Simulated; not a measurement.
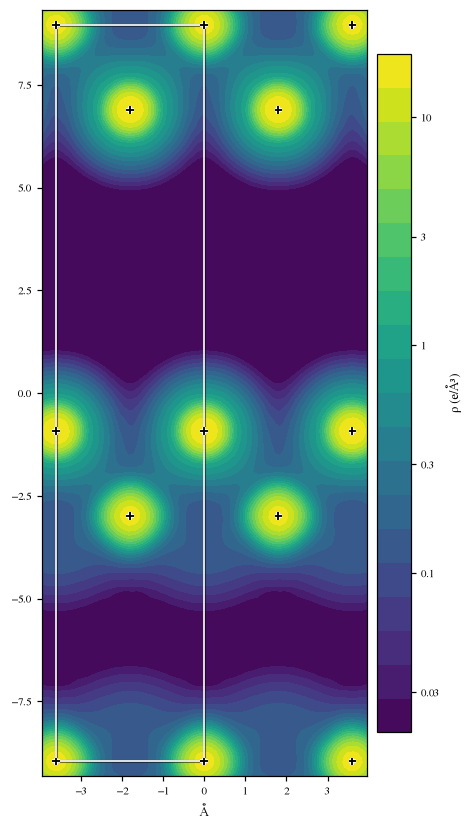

The valence charge density (pseudo) on a plane through atoms (crosses mark nuclei in the plane).

Computed with an electronic-structure code, DFT PBEsol, scalar-relativistic, plane waves, PAW.

Candidates:
A. HfO$_{2}$ (slab), a = 3.57 Å, b = 3.57 Å, c = 24.28 Å, α = 90.00°, β = 90.00°, γ = 120.00°. Relaxed with some atoms or directions held in place (force components of up to 0.9 eV/Å remain).
B. Ta$_{2}$O$_{5}$, a = 3.84 Å, b = 13.01 Å, c = 3.86 Å, α = 90.00°, β = 90.00°, γ = 89.92°. Space group P2/m; a cell that goes back to a database of computed crystals (as listed there, or changed since), not necessarily the ambient phase.
C. VI$_{3}$, a = 10.35 Å, b = 10.35 Å, c = 3.60 Å, α = 90.00°, β = 90.00°, γ = 120.00°. Space group P6₃/mmc; a structure from a database of computed crystals, not necessarily the ambient phase; changed on purpose from its base cell (volume × 1.03, shape and atoms relaxed); spin-polarised.

> Which system is this?

Candidate C: VI$_{3}$ on the (110) plane of the conventional cell, which holds V and I. V–I (2.74 Å): ρ is about 0.38 e/Å³ halfway, with its minimum of 0.33 e/Å³ about 1.2 Å from V.

Cost: 3 timed runs behind this (inputs of 7 to 9 atoms) took 22 s to 4.8 min of wall time each, on 2 to 4 threads of various AMD EPYC and Intel Xeon processors. The hosts were shared with other jobs. The program was a development build.
